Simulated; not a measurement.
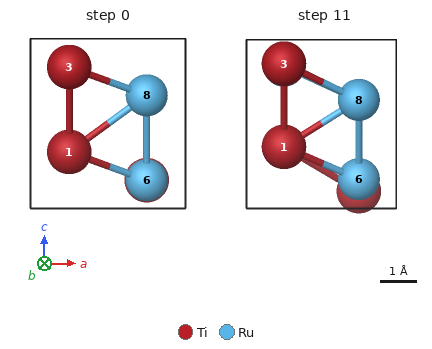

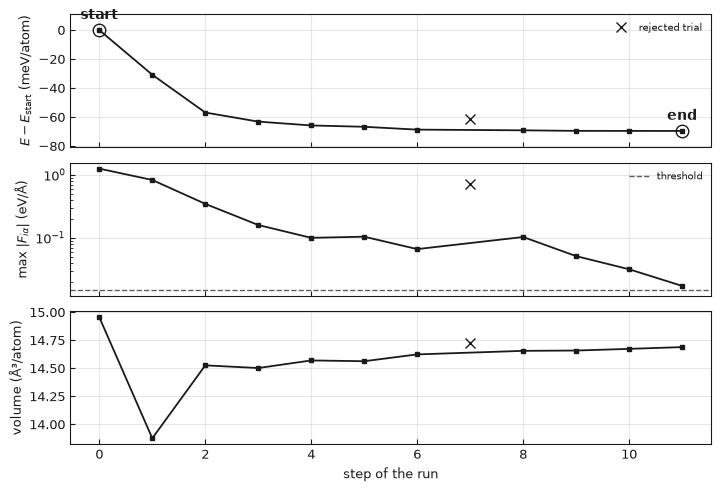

First and last geometry of a relaxation of solid TiRu (set up in Amm2), with the history of the run. A ball-and-stick model of the cell of the calculation, seen along the b axis.

Case: 4 of 8 Ru sites taken by Ti, cell and atoms relaxed.

Level of theory: DFT PBEsol, scalar-relativistic, plane waves, PAW. Settings: plane-wave cutoff 420 eV; k-point mesh 8 × 6 × 6; occupations gaussian; smearing width 0.1 eV; no spin polarisation; cell and atoms relaxed; force threshold 0.015 eV/Å; at most 60 steps.

> Read the history and describe the run.

The run was cut off at its time limit before the relaxation converged, so the last structure is only a point on the way. A Ti atom moves most relative to the cell: 0.31 Å along [0 −1 −2]. By element the largest moves are Ti 0.31 Å, Ru 0.19 Å. The drawn cell changes as follows: a 4.420 → 4.272 Å (−3.4 %), b 5.591 → 5.716 Å (+2.3 %), c 5.591 → 5.597 Å (+0.1 %), α 120.0° → 120.7°; the volume changes by −1.8 %. Some distances before and after: Ru–Ru 2.795 → 3.171 Å, Ru–Ti 2.737 → 2.467 Å, Ru–Ru 2.795 → 2.546 Å, Ti–Ti 2.795 → 3.044 Å. The space group stays Amm2 (No. 38). After 10 accepted moves (11 points after the start) the energy has fallen by 69.5 meV per atom. Largest force component: 1.3 eV/Å at the start, 0.017 eV/Å at the end. The pressure goes from −6.98 to −0.10 GPa. The line search rejected the trial step at point 7 of the run, counted from 0.

| step | E − E(0), meV/atom | largest force component, eV/Å | pressure, GPa | volume, Å³/atom | note |
| --- | --- | --- | --- | --- | --- |
| 0 | 0.00 | 1.2545 | -6.98 | 14.956 |  |
| 1 | -30.78 | 0.8289 | 9.90 | 13.876 |  |
| 2 | -56.84 | 0.3460 | -0.67 | 14.527 |  |
| 3 | -63.11 | 0.1595 | 0.06 | 14.503 |  |
| 4 | -65.75 | 0.0999 | -0.11 | 14.571 |  |
| 5 | -66.68 | 0.1041 | 0.07 | 14.564 |  |
| 6 | -68.64 | 0.0661 | -0.09 | 14.624 |  |
| 7 | -61.22 | 0.7252 | 1.58 | 14.728 | rejected |
| 8 | -69.11 | 0.1029 | -0.24 | 14.656 |  |
| 9 | -69.49 | 0.0511 | 0.23 | 14.659 |  |
| 10 | -69.51 | 0.0316 | 0.11 | 14.674 |  |
| 11 | -69.54 | 0.0172 | -0.10 | 14.689 |  |
